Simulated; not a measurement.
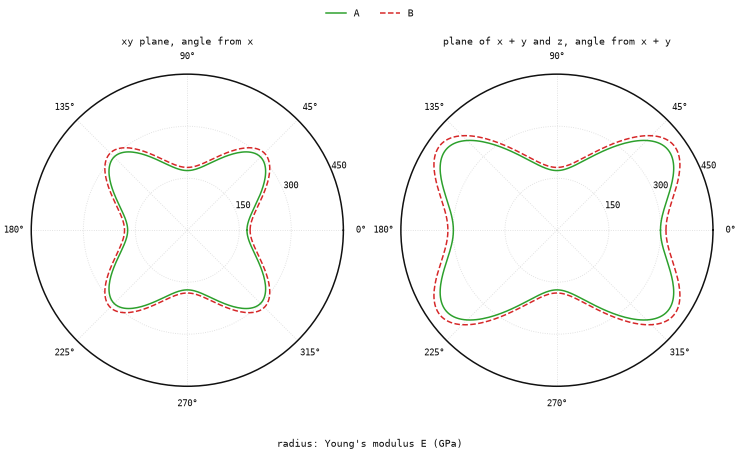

The figure compares two calculations of the directional Young's modulus. The first is for Al₃GaN₄, space group P-43m (No. 215).

Structure:
```xyz
8
Lattice="4.3702 0.0000 0.0000 0.0000 4.3702 0.0000 0.0000 0.0000 4.3702" Properties=species:S:1:pos:R:3 pbc="T T T"
Al    2.1851    2.1851    0.0000
Al    2.1851    0.0000    2.1851
Al    0.0000    2.1851    2.1851
Ga    0.0000    0.0000    0.0000
N     3.2553    3.2553    1.1149
N     3.2553    1.1149    3.2553
N     1.1149    3.2553    3.2553
N     1.1149    1.1149    1.1149
```

Calculation: elastic stress-strain coefficients at zero temperature from small strains of the given cell, Voigt order xx yy zz yz xz xy, Cartesian axes of the cell vectors; plane waves with PAW datasets, Γ-centred k mesh. Level: LDA, no spin polarisation.

wave cutoff 420 eV; k mesh 6×6×6; occupations fixed; ions relaxed; strain amplitude 0.002.

In the second, the level changes from LDA to PBEsol, and the cell is that level's own (10.70 against 10.43 Å³/atom).

> Which of A and B is the second calculation, and what did the change do?

A. The bulk modulus falls from 208.5 to 197.1 GPa (−5.5 %), the shear modulus falls from 120.5 to 114.6 GPa (−4.9 %), the least Young's modulus over all directions falls from 181.2 to 172.1 GPa (−5.0 %) and the largest falls from 417.0 to 395.9 GPa (−5.1 %).

Wall-clock times with 8 atoms in the input: LDA elastic-constant run, 2 min; PBEsol elastic-constant run, 2.2 min. They ran on 2 threads of Intel Xeon at 2.7 GHz. Launch command: `dft run input.yaml --threads 2 --pin off --max-ram 7168MiB --backend cpu --events-out ev --progress --plain --runs-dir out`. The times give a sense of scale, and aren't a controlled comparison. The hosts were shared with other jobs. The program was a development build.
